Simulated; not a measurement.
Take the following structure.

```xyz
8
Lattice="2.5539 0.0000 0.0000 0.0000 4.4236 0.0000 0.0000 0.0000 4.2269" Properties=species:S:1:pos:R:3 pbc="T T T"
B     1.2770    0.9477    4.2257
B     0.0000    1.2640    2.1123
N     1.2770    0.5123    2.6430
N     0.0000    1.6995    0.5295
B     0.0000    3.1595    4.2257
B     1.2770    3.4758    2.1123
N     0.0000    2.7240    2.6430
N     1.2770    3.9113    0.5295
```

### Say what kind of structure these coordinates give.

It has the composition BN. Space group Cmc2_1 (No. 36), lattice base-centred orthorhombic. Atoms per cell: 8 (4 B, 4 N). Around each B lie four N in a distorted tetrahedral arrangement at 1.55 to 1.64 Å. About every N there are four B in a distorted tetrahedral arrangement at 1.55 to 1.64 Å. The bonds build a three-dimensional framework.

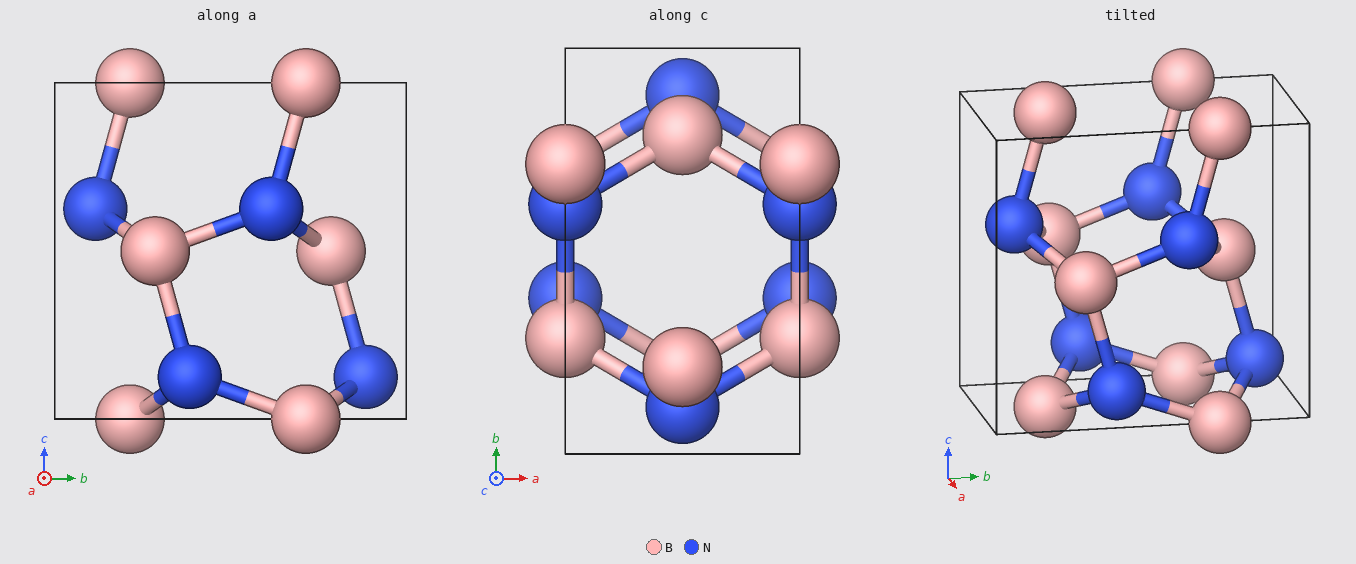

A ball-and-stick picture of a crystal structure, seen along the a axis, along the c axis and slightly off an axis. The parallelepiped is the conventional unit cell. Colours: boron pink, nitrogen blue.

It derives from a structure listed in the Materials Project. The cell was then strained or its atoms displaced on purpose. It was the input of a calculation with the program.

At this level of theory the run's own cell isn't at rest (stretched, at -5 GPa and force components up to 3.2 eV/Å), so its distances can differ from those at equilibrium, the more so the softer the solid.

Time and hardware: the r2SCAN single point behind this (4 atoms in its input) took 1.6 s of wall time on 2 threads of AMD EPYC 9R45 (Zen 5), with a peak memory of 0.47 GiB. The command was `dft run input.yaml --threads 2 --pin off --max-ram 5120MiB --backend cpu --events-out ev --progress --plain --runs-dir out`. The host was shared, so the time is rough. The program was a development build.
